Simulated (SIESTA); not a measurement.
# TaW: 7 runs along one coordinate

System: TaW (Cmmm, 2 atoms in the cell).
Method: Kohn-Sham DFT of a periodic cell, LDA, PseudoDojo 0.4 standard, converted to PSML, no spin polarisation (SIESTA 5.4.2).

The 7 runs differ only in the geometry, by an even scaling of the cell at fixed fractional positions. The structure derives from a Materials Project entry.

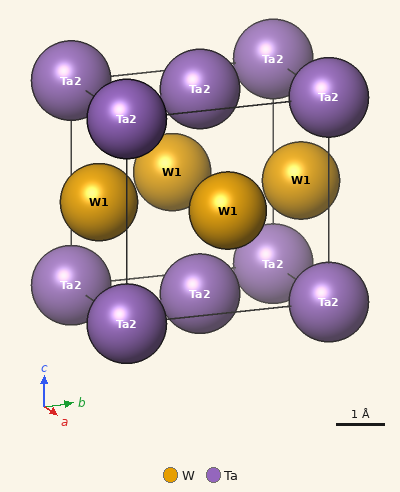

Figure 1. The structure of run 4 (spheres-only view of the cell 2 times as large as that of the calculation, set on its symmetry axes, seen slightly off an axis; atoms are numbered from 1 in the order of the input). An atom can appear more than once, as a periodic image.

## Input of run 4
```
SystemName                      TaW
SystemLabel                     TaW
NumberOfSpecies                 2
NumberOfAtoms                   2
%block ChemicalSpeciesLabel
  1  74 W
  2  73 Ta
%endblock ChemicalSpeciesLabel

LatticeConstant                 1.0 Ang
%block LatticeVectors
     1.6141287900    -2.3070255000     0.0000000000
     1.6141287900     2.3070255000     0.0000000000
     0.0000000000     0.0000000000     4.5213984100
%endblock LatticeVectors
AtomicCoordinatesFormat         Fractional
%block AtomicCoordinatesAndAtomicSpecies
     0.5000000000     0.5000000000     0.5000000000  1  W
     0.0000000000     0.0000000000     0.0000000000  2  Ta
%endblock AtomicCoordinatesAndAtomicSpecies

%block kgrid.MonkhorstPack
   10   0   0  0.0
    0  10   0  0.0
    0   0   6  0.0
%endblock kgrid.MonkhorstPack
XC.Functional                   LDA
XC.Authors                      PW92
PAO.BasisSize                   DZP
PAO.EnergyShift                 0.003 Ry
Mesh.Cutoff                     800 Ry
OccupationFunction              FD
ElectronicTemperature           0.05 eV
MaxSCFIterations                120
SCF.MustConverge                false
SCF.Mixer.Method                Pulay
SCF.Mixer.Weight                0.25
SCF.Mixer.History               8
SCF.DM.Tolerance                5.0e-05
SCF.H.Tolerance                 1.0e-03 eV
WriteForces                     true
Charge.Mulliken                 end
BandLinesScale                  ReciprocalLatticeVectors
%block BandLines
    1    0.000000   0.000000   0.000000  \Gamma
   10    0.372380   0.372380   0.000000  X
    6    0.000000   0.500000   0.000000  S
    5    0.000000   0.500000   0.500000  R
    6    0.372380   0.372380   0.500000  A
   10    0.000000   0.000000   0.500000  Z
    5    0.000000   0.000000   0.000000  \Gamma
   10   -0.500000   0.500000   0.000000  Y
    4   -0.372380   0.627620   0.000000  X1
    5   -0.372380   0.627620   0.500000  A1
    4   -0.500000   0.500000   0.500000  T
    5   -0.500000   0.500000   0.000000  Y
    1    0.000000   0.000000   0.500000  Z
   10   -0.500000   0.500000   0.500000  T
%endblock BandLines
%block PAO.Basis
  W 5
  n=5 0 2
    3.045 0.000
  n=6 0 2
    7.565 0.000
  n=5 1 2
    3.655 0.000
  n=6 1 1
    7.565
  n=5 2 2
    6.615 0.000
  Ta 5
  n=5 0 2
    3.138 0.000
  n=6 0 2
    7.656 0.000
  n=5 1 2
    3.782 0.000
  n=6 1 1
    7.656
  n=5 2 2
    7.124 0.000
%endblock PAO.Basis
```

Command:
```bash
siesta < TaW.fdf > TaW.out 2>&1
```

Run 3 has the same physical settings and fractional positions; its lattice vectors (Å) are:
```
   1.603295   -2.291542    0.000000
   1.603295    2.291542    0.000000
   0.000000    0.000000    4.491053
```

## Results, with one run withheld

```csv
run,volume per atom (Å³),"free energy per atom, from the lowest run given (meV)",pressure (GPa)
1,15.827,9.59,7.84
2,16.163,0.00,1.42
3,16.500,?,?
4,16.837,18.15,−9.63
5,17.174,43.47,−14.35
6,17.510,78.14,−18.55
7,17.847,121.14,−22.27
```

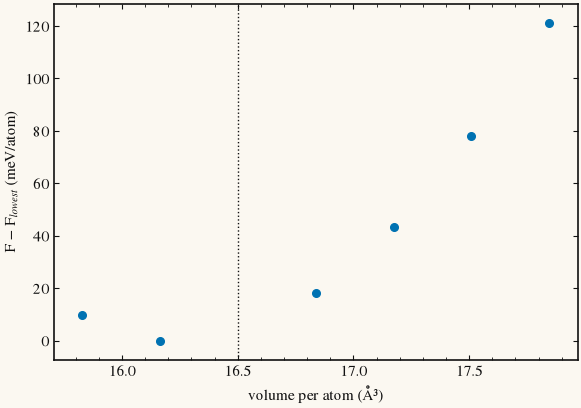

Figure 2. Free energy per atom of the runs given; the dotted line marks run 3.

Fit the runs given and predict run 3.

A cubic polynomial in V^(−2/3) (the Birch–Murnaghan form), fitted to the 6 runs given, misses them by at most 0.06 meV per atom. With x = V^(−2/3) − 0.15204 Å⁻², it reads F = 20.077 − 10500 x + 1.3442e+06 x² + 1.0429e+06 x³ (meV per atom). At run 3 it gives 3.26 meV per atom, and the run itself gives 3.27. The slope of the fit gives a pressure −dF/dV of −4.42 GPa there, and the run prints −4.40 GPa. The fit has its minimum at 16.241 Å³ per atom, where V d²F/dV² gives 289 GPa. Cell shape and fractional positions are held, so this is the stiffness under even scaling; the relaxed bulk modulus wasn't computed.

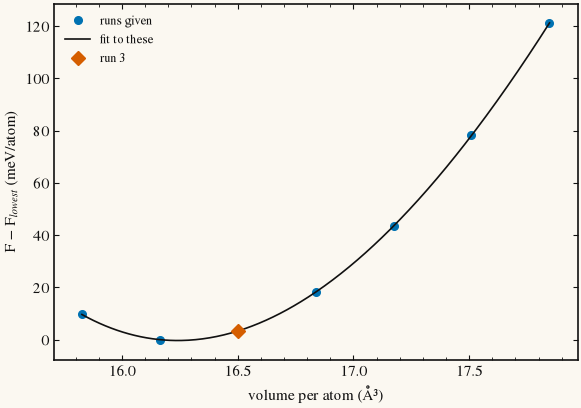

Figure 3. The fit and the withheld run.

## Some lines of the output (run 3)
```
[...]
outcell: Cell volume (Ang**3)        :     33.0004
stepf: Fermi-Dirac step function
siesta: Etot    =     -3838.001331
siesta: FreeEng =     -3838.012691
        iscf     Eharris(eV)        E_KS(eV)     FreeEng(eV)     dDmax    Ef(eV) dHmax(eV)
siesta: E_KS(eV) =            -3838.6884
siesta: E_KS - E_eggbox =     -3838.6884
siesta: Etot    =     -3838.688398
siesta: FreeEng =     -3838.702087
siesta:         Fermi =      -5.337125
siesta: Cell volume =         33.000417 Ang**3
    Orbital volume contribution        =           2.387737 eV
```

Notes: Points of doubt noted for this run: mulliken charges of long orbitals. Spin–orbit coupling is left out, which matters for Ta and W. With a small basis of atomic orbitals these values can differ much from converged plane-wave results.

Wall time of the runs with 2 atoms in the input: LDA single point (6 runs), 55 to 69 s each; LDA band structure, 62 s. They ran on one thread of Arm Neoverse V2. Launch command of the longest: `siesta TaW.fdf > TaW.out 2>&1`. This isn't a like-for-like benchmark. The hosts were shared with other jobs.
